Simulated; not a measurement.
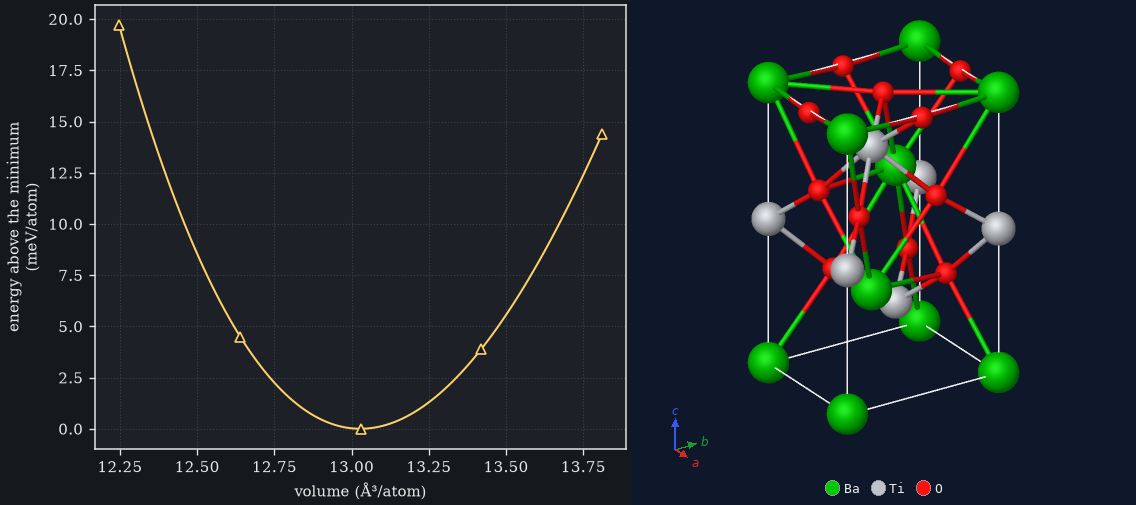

The figure shows the energy above the minimum against volume for BaTiO₃, space group R3m (No. 160). The conventional cell is drawn beside the plot.

Structure:
```cif
data_structure
_symmetry_space_group_name_H-M 'P 1'
_symmetry_Int_Tables_number 1
_cell_length_a 4.0237
_cell_length_b 4.0237
_cell_length_c 4.0237
_cell_angle_alpha 89.794
_cell_angle_beta 89.794
_cell_angle_gamma 89.794
_cell_volume 65.14
loop_
_atom_site_label
_atom_site_type_symbol
_atom_site_fract_x
_atom_site_fract_y
_atom_site_fract_z
_atom_site_occupancy
Ba1 Ba 0.00279 0.00279 0.00279 1
Ti1 Ti 0.51625 0.51625 0.51625 1
O1 O 0.48975 0.48975 0.98016 1
O2 O 0.48975 0.98016 0.48975 1
O3 O 0.98016 0.48975 0.48975 1
```

Computed with an electronic-structure code: third-order Birch-Murnaghan fit to density functional energies at scaled volumes of the given relaxed cell, shape and atoms relaxed at each volume (as far as symmetry leaves them free); energies count from the fitted minimum; plane waves with PAW datasets, Γ-centred k mesh. Level: r2SCAN, no spin polarisation.

- wave cutoff: 500 eV
- k mesh: 6×6×6
- occupations: Gaussian
- smearing width: 0.02 eV

From this curve and the settings, what does the calculation give for the pressure and gap on the k mesh at the same points?

The pressure falls from 8.78 GPa at volume 12.247 Å³/atom to −5.46 GPa at 13.810 Å³/atom, and changes sign near 13.03 Å³/atom. The gap on the k mesh stays open and runs from 2.480 eV at volume 12.247 Å³/atom to 3.205 eV at 13.810 Å³/atom.

```tsv
volume (Å³/atom)	pressure (GPa)	gap on the k mesh (eV)
12.247	8.78	2.480
12.638	3.86	2.676
13.029	0.00	2.868
13.419	-3.06	3.049
13.810	-5.46	3.205
```

Wall-clock times with 5 atoms in the input, where recorded: r2SCAN cell relaxation, 85 s; r2SCAN fixed-volume relaxation (4 runs), 92 s to 2 min each. They ran on one thread of AMD EPYC 7R43 (Zen 3). Launch command: `dft run input.yaml --threads 1 --pin off --max-ram 2560MiB --backend cpu --events-out ev --progress --plain --runs-dir out`. This isn't a like-for-like benchmark. The hosts were shared, and the program was a development build.
